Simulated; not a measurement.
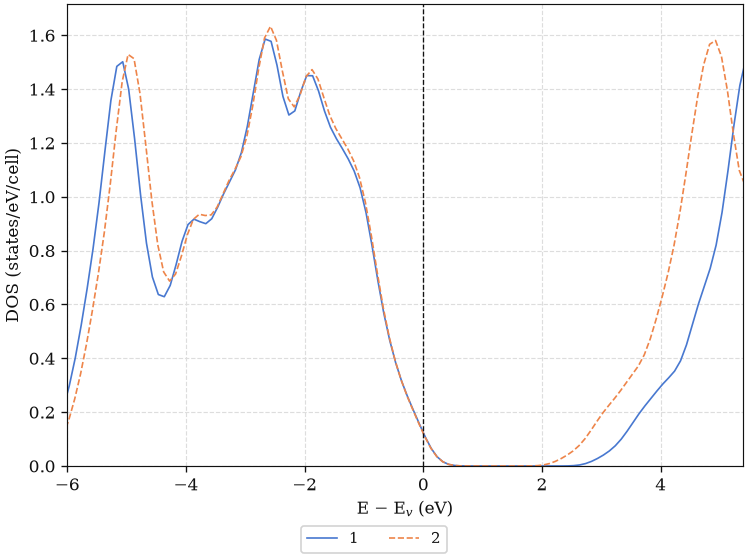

Total densities of states of zincblende BeSe, space group F-43m (No. 216), 2 atoms in the primitive cell (cubic a = 5.070 Å), by two methods on the same cell. The DOS curves are built from the levels of the k mesh with Gaussians 0.55 eV wide, which also blur the band edges; ripples of that width can come from the mesh. Each is counted from its own valence-band top.

Question: Which curve is which? The methods: LDA, r2SCAN.

Answer: 1 is r2SCAN; 2 is LDA. r2SCAN gives a gap of 3.01 eV and LDA gives a gap of 2.39 eV.

Settings. r2SCAN: built-in PAW, no spin polarisation, no spin-orbit coupling, 9×9×9 k mesh, 500 eV cutoff, Fermi-Dirac smearing of 0.05 eV. LDA: built-in PAW, no spin polarisation, no spin-orbit coupling, 9×9×9 k mesh, 420 eV cutoff, Fermi-Dirac smearing of 0.05 eV.

Gaps are the smallest over all k points computed. The cell is at 1 GPa in LDA and 5 GPa in r2SCAN. The k mesh misses the band edges, so the gap on the mesh is wider than the one along the path. Spin-orbit coupling is left out, which matters for Se. The PAW data sets were made with another functional. LDA, GGA and most meta-GGA functionals understate gaps.

Wall-clock times with 2 atoms in the input: LDA band structure, 3.7 s on one thread of Intel Xeon at 2.3 GHz; r2SCAN band structure, 4.9 s on 2 threads of Arm Neoverse V1. This isn't a like-for-like benchmark. The hosts were shared, so the times are rough. The program was a development build.
